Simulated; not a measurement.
SiO₂

```xyz
24
Lattice="5.2467 0.0000 0.0000 0.0000 9.5535 0.0000 0.0000 0.0000 8.8833" Properties=species:S:1:pos:R:3 pbc="T T T"
Si    0.0000    3.9685    7.5059
Si    2.6233    8.7453    3.0642
Si    0.0000    8.7453    1.3775
Si    2.6233    3.9685    5.8191
Si    0.0000    5.5850    1.3775
Si    2.6233    0.8082    5.8191
Si    0.0000    0.8082    7.5059
Si    2.6233    5.5850    3.0642
O     0.0000    4.7768    0.0000
O     2.6233    0.0000    4.4417
O     0.0000    0.0000    0.0000
O     2.6233    4.7768    4.4417
O     1.3117    0.4125    6.6625
O     3.9350    5.1893    2.2208
O     1.3117    9.1410    2.2208
O     3.9350    4.3642    6.6625
O     1.3117    4.3642    6.6625
O     3.9350    9.1410    2.2208
O     1.3117    5.1893    2.2208
O     3.9350    0.4125    6.6625
O     0.0000    7.1651    1.0599
O     2.6233    2.3884    5.5015
O     0.0000    2.3884    7.8235
O     2.6233    7.1651    3.3818
```

Space group Imma; a cell that goes back to a database of computed crystals (as listed there, or changed since), not necessarily the ambient phase; computed pressure about 3 GPa in this cell.

Method: Kohn-Sham DFT of a periodic cell, PBE, built-in PAW.

### Predict the valence pseudo-density and electron localisation function between the atoms.

Si–O (1.60 Å): ρ at the midpoint is about 1.3 e/Å³; the ELF peaks at about 0.85 between the atoms, as expected for a polar covalent bond.

### Metal or insulator at this level of theory?

It is gapped, with a Kohn–Sham gap of 5.5 eV on the k-point mesh (the band edges may lie off the mesh, which would make the gap smaller).

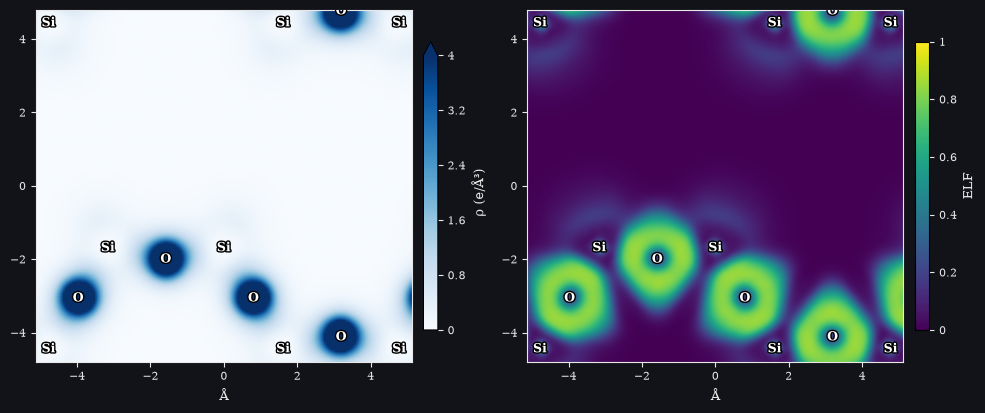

Computed valence pseudo-density and electron localisation function on the (100) plane of the conventional cell, in this order. 

Run time: the PBE single point behind this (12 atoms in its input) took 5.6 s (wall time) on 4 threads of Intel Xeon at 2.5 GHz (Skylake/Cascade Lake), with a peak memory of 0.58 GiB. Command: `dft run input.yaml --threads 4 --pin off --max-ram 11264MiB --backend cpu --events-out ev --progress --plain --runs-dir out`. The host was shared, so the time is rough. The program was a development build.
